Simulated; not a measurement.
W$_{3}$N$_{4}$ (slab)

The calculation's input:

```
crystal:
  lattice:
    - [4.2161367374, 0.0, 0.0]
    - [0.0, 4.2161367374, 0.0]
    - [0.0, 0.0, 25.5403418435]
  atoms:
    - { symbol: W, position: [0.5, 0.0, 0.2936530782] }
    - { symbol: W, position: [0.0, 0.5, 0.2936530782] }
    - { symbol: "N", position: [0.5, 0.5, 0.2936530782] }
    - { symbol: "N", position: [0.0, 0.0, 0.2936530782] }
    - { symbol: W, position: [0.5, 0.5, 0.3761918469] }
    - { symbol: "N", position: [0.5, 0.0, 0.3761918469] }
    - { symbol: "N", position: [0.0, 0.5, 0.3761918469] }
    - { symbol: W, position: [0.5, 0.0, 0.4587306156] }
    - { symbol: W, position: [0.0, 0.5, 0.4587306156] }
    - { symbol: "N", position: [0.5, 0.5, 0.4587306156] }
    - { symbol: "N", position: [0.0, 0.0, 0.4587306156] }
    - { symbol: W, position: [0.5, 0.5, 0.5412693844] }
    - { symbol: "N", position: [0.5, 0.0, 0.5412693844] }
    - { symbol: "N", position: [0.0, 0.5, 0.5412693844] }
    - { symbol: W, position: [0.5, 0.0, 0.6238081531] }
    - { symbol: W, position: [0.0, 0.5, 0.6238081531] }
    - { symbol: "N", position: [0.5, 0.5, 0.6238081531] }
    - { symbol: "N", position: [0.0, 0.0, 0.6238081531] }
    - { symbol: W, position: [0.5, 0.5, 0.7063469218] }
    - { symbol: "N", position: [0.5, 0.0, 0.7063469218] }
    - { symbol: "N", position: [0.0, 0.5, 0.7063469218] }
basis:
  ecutwfc: 420
kpoints:
  mp_grid: { grid: [8, 8, 1] }
hamiltonian:
  xc: pbe
scf:
  occupations: { method: gaussian, width: 0.1 }
output:
  forces: true
  eigenvalues: true
  write_density: true
  write_potential: true
  elf: true
  volumetric_format: npy
relax:
  adjacent_minimum: "off"
  f_tol: 0.02
  max_steps: 60
efield:
  axis: 3
  dipole_correction: true
  ramp_width: 0.04
```

Run with:

```sh
dft run input.yaml --threads 2 --pin off --max-ram 5120MiB --backend cpu --events-out ev --progress --plain --runs-dir out
```

The fields are those of the run's last geometry, not of the input's.

The SCF solution may not be the lowest one.

Method: DFT PBE, scalar-relativistic, plane waves, PAW.

> Predict the valence pseudo-density and electron localisation function between the atoms.

W–N (1.90 Å): the density is about 1.3 e/Å³ at the midpoint; the ELF peaks at about 0.80 in the valence shell of N, 0.6 Å from its nucleus, and is about 0.40 at the midpoint.

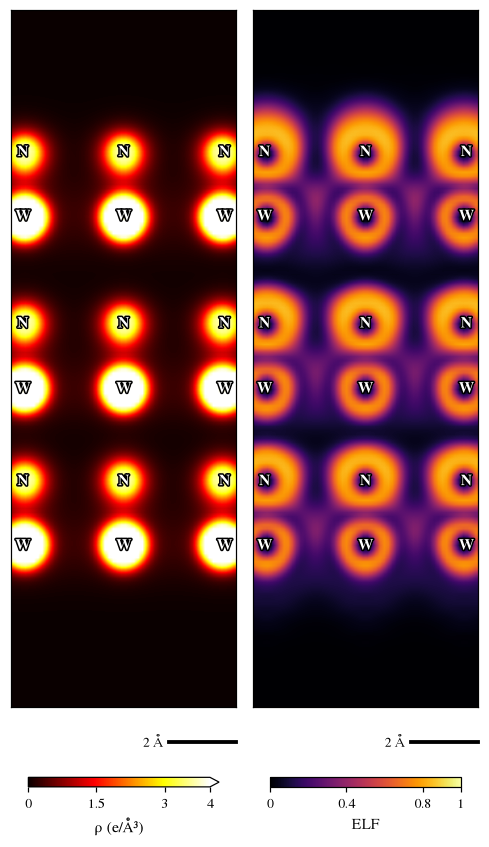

Computed valence pseudo-density and electron localisation function on the (11̄0) plane of the calculation cell, a cut from vacuum to vacuum, in this order. 

The PBE relaxation behind this (21 atoms in its input) took 5.7 min of wall time on 2 threads of AMD EPYC 9R45 (Zen 5), with a peak memory of 1.3 GiB. The host was shared, and the program was a development build.
